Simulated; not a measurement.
**Run report: Ta, geometry relaxation (part 2 of 2)**

Continued. System: Ta (I4/mmm, 2 atoms in the cell). Method: DFT PBEsol, scalar-relativistic, plane waves, PAW, no spin polarisation; cutoff 420 eV, 16×16×16 k-mesh, Gaussian smearing of 0.1 eV. The structure derives from a Materials Project entry. It belongs to a series of runs on one base structure; here: biaxial strain in the a-b plane, c and atoms relaxed: +2.0 %.

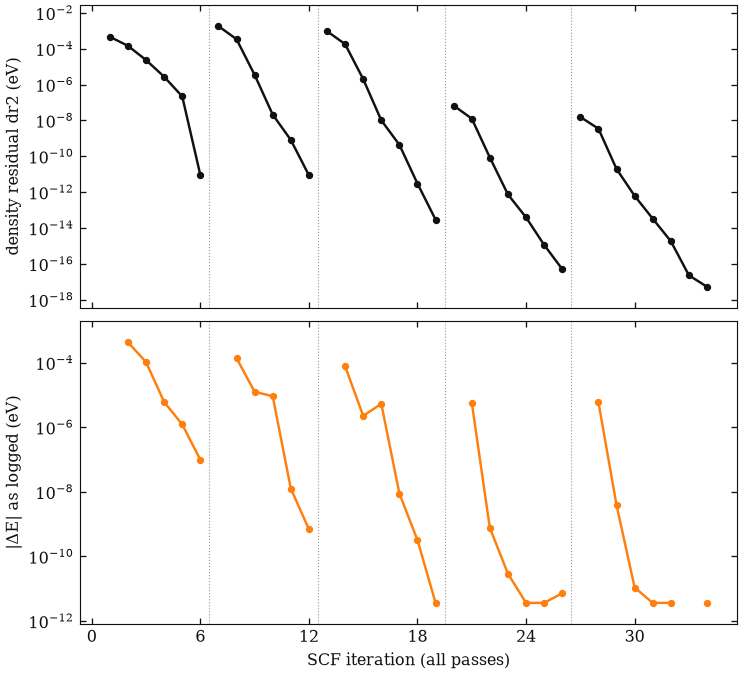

*Convergence of the self-consistent field: density residual dr2 and size of the energy change against the SCF iteration. The dotted lines part the SCF passes of the relaxation: geometry steps, rejected trials and re-solves on a re-selected basis.*

The 5 passes take 6 to 8 iterations each, 34 in all.

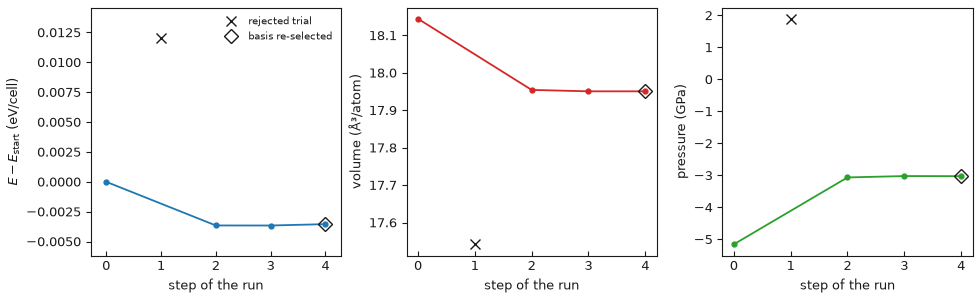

*Progress of the relaxation, step by step (the first geometry is step 0 here and step 1 in the log).*

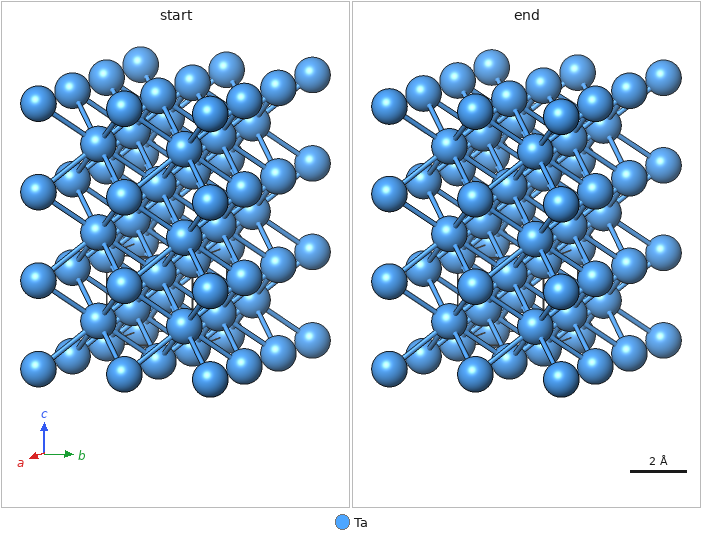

*Before (left) and after (right) the relaxation, at one scale (ball-and-stick view of the cell of the calculation, repeated 3 × 2 × 3, seen slightly off an axis).*

The energy falls by 3.7 meV per cell of the calculation in 3 geometry steps. All forces vanish by symmetry, so only the cell relaxes. The pressure goes from −5.16 to −3.03 GPa. The line search rejected the trial step at point 1 (counted from 0) and went back. No atom moves by more than 0.005 Å relative to the cell. The drawn cell changes as follows: a = b stay at 3.346 Å, c 3.241 → 3.206 Å (−1.1 %); the volume changes by −1.1 %. Distances before and after: Ta1–Ta2 2.868 → 2.858 Å. The space group stays I4/mmm (No. 139). A last SCF at the same geometry on a re-selected plane-wave basis shifts the energy by +0.1 meV per cell of the calculation. (Atoms are counted from 1 in the order of the input.)

```
basis re-selected at this cell: Δ(F+E_penalty+E_count) = +1.134e-4 eV, ΔP = -0.004 GPa vs the last step (what re-selecting the basis moved, of the pressure what is left beyond the Pulay correction that the steps carried, after the strain that the cell walked since its last selection, with what the two solves' SCF thresholds leave and, on support functions, any second-order correction that the steps lacked; it is no measure of the basis error at this ecutwfc). This SCF's stress stands 7.85e-3 GPa from its target on what of the cell is left free (relax.cell.stress_tol is 1.50e-2 GPa) and its largest allowed force component is 1.74e-29 eV/Å (relax.f_tol is 8.00e-3 eV/Å): within both
SCF converged after 8 iterations
Free energy (F): -19612.982569 eV
Harris-Foulkes:  -19612.982569 eV  (|F-HF|=1.09e-11)
Internal energy: -19612.967975 eV  (E = F + TS)
E sigma→0 (E₀):  -19612.975272 eV
Entropy (-TS):   -0.014594 eV (-7.297 meV/atom)
Fermi energy:    18.539090 eV
--- Per-component energies (eV) ---
  E_band       = -208.613617
  E_kinetic    = 732.255848
  E_local      = -1096.523838  (includes V_loc(G=0)·N_el)
  E_nonlocal   = 35.178156
  E_hartree    = 379.204799
  E_xc         = -433.880091
  E_vxc        = -407.511139  (∫ρ·V_xc dr)
  E_paw        = -16545.140496  (= ΣΔE_a)
  E_vpaw       = -230.422528  (= ΣTr[D̂ρ^β])
  E_aug_tail   = 0.000284  (compensation charges beyond the density's cutoff)
  E_ewald      = -2684.489931
  E_core_change = 0.427293  (= ΣΔE_core)
  E_smearing   = -0.014594  (= −TS)
  E_closure    = 0.000000  (closes the sum)
  Σ components = -19612.982569   (vs F -19612.982569, Δ=0.00e0)
--- Forces (eV/Å), atoms counted from 1 ---
  atom   1  Ta    -0.00000000     0.00000000     0.00000000
  atom   2  Ta     0.00000000    -0.00000000     0.00000000
  max |Σ_I F_I| component: 1.60e-29 eV/Å
--- Stress (GPa, compression-positive) ---
       -4.536164      -0.000000       0.000000
        0.000000      -4.536164      -0.000000
        0.000000      -0.000000      -0.007848
  P = ⅓ Tr σ = -3.0267 GPa (-30.267 kbar)
--- Band table (eV; the first three rows and the last of 405) ---
  k-point 0: bands = ["-48.4924", "-48.2874", "-15.2962", "-15.2962", "-15.1881", "-14.4329", "-14.4329", "-14.4231", "10.6209", "14.6502", "14.7707", "18.9115", "19.4661", "19.4661", "22.1407", "22.9115", "25.3602"]
  k-point 1: bands = ["-48.4900", "-48.2889", "-15.2875", "-15.2875", "-15.1919", "-14.4426", "-14.4406", "-14.4406", "10.7143", "14.7000", "14.8493", "18.9562", "19.4368", "19.4368", "22.2088", "22.7521", "24.6717"]
  k-point 2: bands = ["-48.4830", "-48.2935", "-15.2616", "-15.2616", "-15.2019", "-14.4986", "-14.4636", "-14.4636", "10.9898", "14.8489", "15.0716", "19.0896", "19.3597", "19.3597", "22.3086", "22.4095", "23.6454"]
  k-point 404: bands = ["-48.3656", "-48.3656", "-15.0679", "-15.0679", "-15.0202", "-15.0202", "-15.0202", "-15.0202", "17.2225", "17.2225", "17.2225", "17.2225", "17.4881", "17.4881", "23.4454", "23.4454", "23.7180"]
--- Relaxed structure (4 steps of the walk, 3 accepted, 1 SCFs on fresh bases) ---
  F+E_penalty+E_count = -19612.98256919 eV   max|allowed force component| = 1.735e-29 eV/Å   (the final SCF, on the basis selected at the relaxed cell)
  cell:  # Å, volume = 35.9010 Å³
    - [3.3460917286, -2.2078541744152598e-131, 0.0]
    - [-2.2078541744152598e-131, 3.3460917286, 0.0]
    - [0.0, 0.0, 3.2064976777517322]
  atoms:
    - { symbol: Ta, position: [0.0, 0.0, 0.0] }
    - { symbol: Ta, position: [0.49999999999999994, 0.49999999999999994, 0.5] }
```

### Trajectory as extended XYZ (Å, eV, eV/Å), 5 frames, from step=1 to step=5
```
2
Lattice="3.3461 0.0000 0.0000 0.0000 3.3461 0.0000 0.0000 0.0000 3.2411" Properties=species:S:1:pos:R:3:forces:R:3 step=1 energy=-19612.97902 pressure_GPa=-5.16
Ta    0.0000    0.0000    0.0000    0.0000   0.0000   0.0000
Ta    1.6730    1.6730    1.6206    0.0000   0.0000   0.0000
2
Lattice="3.3461 0.0000 0.0000 0.0000 3.3461 0.0000 0.0000 0.0000 3.1335" Properties=species:S:1:pos:R:3:forces:R:3 step=2 energy=-19612.96695 pressure_GPa=1.89 accepted=F
Ta    0.0000    0.0000    0.0000    0.0000   0.0000   0.0000
Ta    1.6730    1.6730    1.5668    0.0000   0.0000   0.0000
2
Lattice="3.3461 0.0000 0.0000 0.0000 3.3461 0.0000 0.0000 0.0000 3.2072" Properties=species:S:1:pos:R:3:forces:R:3 step=3 energy=-19612.98268 pressure_GPa=-3.07
Ta    0.0000    0.0000    0.0000    0.0000   0.0000   0.0000
Ta    1.6730    1.6730    1.6036    0.0000   0.0000   0.0000
2
Lattice="3.3461 0.0000 0.0000 0.0000 3.3461 0.0000 0.0000 0.0000 3.2065" Properties=species:S:1:pos:R:3:forces:R:3 step=4 energy=-19612.98268 pressure_GPa=-3.02
Ta    0.0000    0.0000    0.0000    0.0000   0.0000   0.0000
Ta    1.6730    1.6730    1.6032    0.0000   0.0000   0.0000
2
Lattice="3.3461 0.0000 0.0000 0.0000 3.3461 0.0000 0.0000 0.0000 3.2065" Properties=species:S:1:pos:R:3:forces:R:3 step=5 energy=-19612.98257 pressure_GPa=-3.03
Ta    0.0000    0.0000    0.0000    0.0000   0.0000   0.0000
Ta    1.6730    1.6730    1.6032    0.0000   0.0000   0.0000
```

This output came from the following input.

### Input
```yaml
crystal:
  lattice:
    - [3.3460917286, 0.0, 0.0]
    - [0.0, 3.3460917286, 0.0]
    - [0.0, 0.0, 3.2411163018]
  atoms:
    - { symbol: Ta, position: [0.0, 0.0, 0.0] }
    - { symbol: Ta, position: [0.5, 0.5, 0.5] }
basis:
  ecutwfc: 420
kpoints:
  mp_grid: { grid: [16, 16, 16] }
hamiltonian:
  xc: pbesol
scf:
  occupations: { method: gaussian, width: 0.1 }
output:
  forces: true
  stress: true
  eigenvalues: true
relax:
  adjacent_minimum: "off"
  f_tol: 0.008
  max_steps: 40
  cell: { stress_tol: 0.015, fix: [a, b, gamma] }
```

Launched with:
```bash
dft run input.yaml --threads 1 --pin off --max-ram 2560MiB --backend cpu --events-out ev --progress --plain --runs-dir out
```

### Key numbers

| quantity | value |
| --- | --- |
| outcome | converged |
| space group (tolerance 0.01 Å) | I4/mmm (139) |
| electrons treated | 26 |
| free energy | −19612.9826 eV |
| Fermi energy | 18.539 eV |
| gap on the k-point mesh | none (metallic) |
| pressure | −3.03 GPa |
| final volume | 35.90 Å³ |
| largest force (length of the vector) at the end | under 0.001 eV/Å |
| final cell | a = 3.346 Å, b = 3.346 Å, c = 3.206 Å, α = 90.00°, β = 90.00°, γ = 90.00° |
| hardware | 1 thread of Intel Xeon (Sapphire Rapids), 64 GiB of memory available, shared host |
| wall time | 44 s |
| peak memory | 0.56 GiB |

### Notes

Spin–orbit coupling is left out, which matters for Ta.
